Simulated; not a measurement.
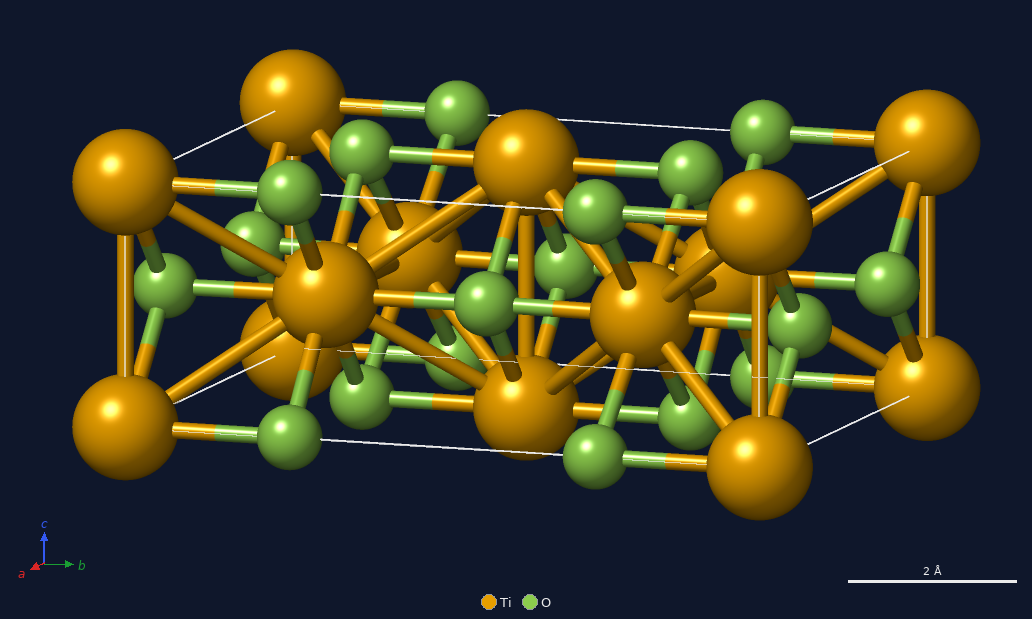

The figure gives a ball-and-stick picture of the atoms, viewed slightly off an axis. The wireframe shows the conventional unit cell. Cell: a = 5.83 Å, b = 8.06 Å, c = 2.97 Å, α = 90.00°, β = 90.00°, γ = 90.00°.

It goes back to a structure listed in the Materials Project. Earlier steps of the study, as a rule a relaxation of our own, may have changed the cell and positions, so they can lie some per cent off the listed ones. An electronic-structure calculation with the program was run on it.

What is this?

Answer. The solid is Ti3O4. The atoms follow space group Cmmm (No. 65); the Bravais lattice is base-centred orthorhombic. The cell comprises 2 formula units: 6 Ti, 8 O. Counting atoms within bonding range gives coordination numbers of Ti 14 to 16 (mean 14.7) and O 4 to 5 (mean 4.5).

The calculation used an electronic-structure code, DFT PBEsol, scalar-relativistic, plane waves, PAW, with a basis cut at 420 eV, k-points about 0.18 Å⁻¹ apart, Gaussian smearing of 0.1 eV, no spin polarisation.

Metal or not?

Answer. No gap: in this calculation bands cross the Fermi level.

Predict the Bader charges.

Answer. Ti +1.72 to +1.77 e; O -1.36 to -1.28 e.

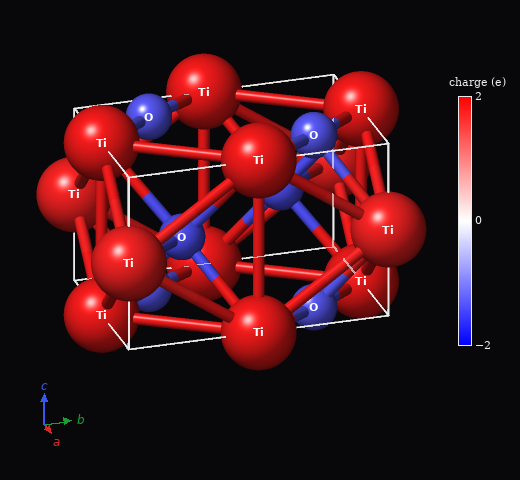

The atoms coloured by those charges. The run's cell of 7 atoms is drawn, so axes and origin can differ from the first picture.

Is the structure in equilibrium?

Answer. Yes. All forces vanish to within 0.01 eV/Å. The pressure is 0.0 GPa, close to zero.

Run time: the PBEsol single point behind this (7 atoms in its input) took 41 s on 2 threads of Intel Xeon 6975P-C (Granite Rapids), with a peak memory of 1 GiB. Launch command: `dft run input.yaml --threads 2 --pin off --max-ram 5120MiB --backend cpu --events-out ev --progress --plain --runs-dir out`. The host was shared, and the program was a development build.
